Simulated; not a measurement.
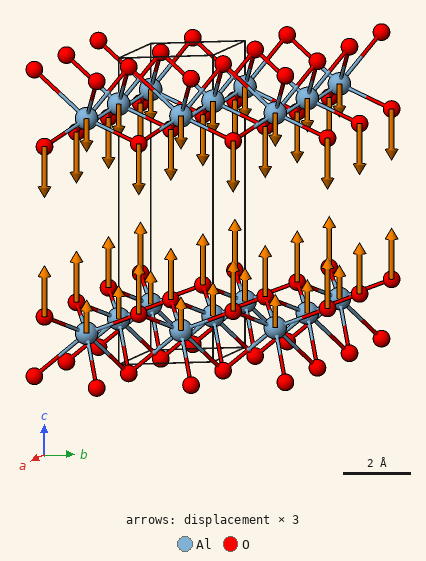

This is a relaxation of solid Al2O3 (set up in P-6m2). The starting structure is drawn; orange arrows show the displacements (the part carried along by the change of the cell is left out), magnified 3 times.

Style: ball-and-stick. Shown: the cell of the calculation, repeated 2 × 2 × 1 with one cell outlined, slightly off an axis.

The run lets cell and atoms move.

Level of theory: Kohn-Sham DFT of a periodic cell, r2SCAN, built-in PAW.

Input file:
```yaml
crystal:
  lattice:
    - [2.8843249483, 0.0, 0.0]
    - [-1.4421624742, 2.497898678, 0.0]
    - [0.0, 0.0, 9.33675446]
  atoms:
    - { symbol: Al, position: [0.0, 0.0, 0.85000767] }
    - { symbol: Al, position: [0.0, 0.0, 0.14999233] }
    - { symbol: O, position: [0.3333333333, 0.6666666667, 0.77768308] }
    - { symbol: O, position: [0.6666666667, 0.3333333333, 0.0] }
    - { symbol: O, position: [0.3333333333, 0.6666666667, 0.22231692] }
hamiltonian:
  xc: r2scan
  pseudopotentials: { kind: paw }
kpoints:
  mp_grid: { grid: [11, 11, 3] }
scf:
  occupations: { method: fermi_dirac, width: 0.05 }
output:
  forces: true
  stress: true
  eigenvalues: true
relax:
  f_tol: 0.01
  max_steps: 40
  cell: { stress_tol: 0.05, p_target: 10.0 }
```

Run as
```bash
dft run input.yaml --threads 2 --pin off --max-ram 5632MiB --backend cpu --events-out ev --progress --plain --runs-dir out
```

Atoms of which element are displaced furthest, and by how much?

Answer. Oxygen: up to 0.53 Å, against 0.35 Å for aluminium.

What happened in the run?

Answer. Over 11 accepted moves (14 points after the start) the energy rises by 0.110 eV per cell of the calculation. With the target pressure of 10 GPa, the enthalpy E + pV changes by −1.182 eV per cell of the calculation. The largest force component goes from 0.39 to 0.00044 eV/Å. Pressure: −4.52 GPa at the start and 10.00 GPa at the end. The line search rejected the trial step at point 10 of the run, counted from 0. At 2 points the geometry stayed and the basis and grid were re-selected for the new cell (energy shift of 8.4 meV per cell of the calculation at most each time). The largest moves relative to the cell, 0.53 Å, are those of O atoms. By element the largest moves are O 0.53 Å, Al 0.35 Å. The volume changes by −30.8 %, with a = b 2.884 → 2.814 Å (−2.4 %), c 9.337 → 6.792 Å (−27.3 %). Some distances before and after: Al–O 2.176 → 2.122 Å, Al–O 1.797 → 1.758 Å. The space group stays P-6m2 (No. 187). Cost: 69 s on 2 threads of Arm Neoverse V2, with other jobs on the host, peak memory 0.54 GiB.

Limits of the set-up: without a dispersion correction the spacing of layers or molecules that only dispersion holds together is unreliable.
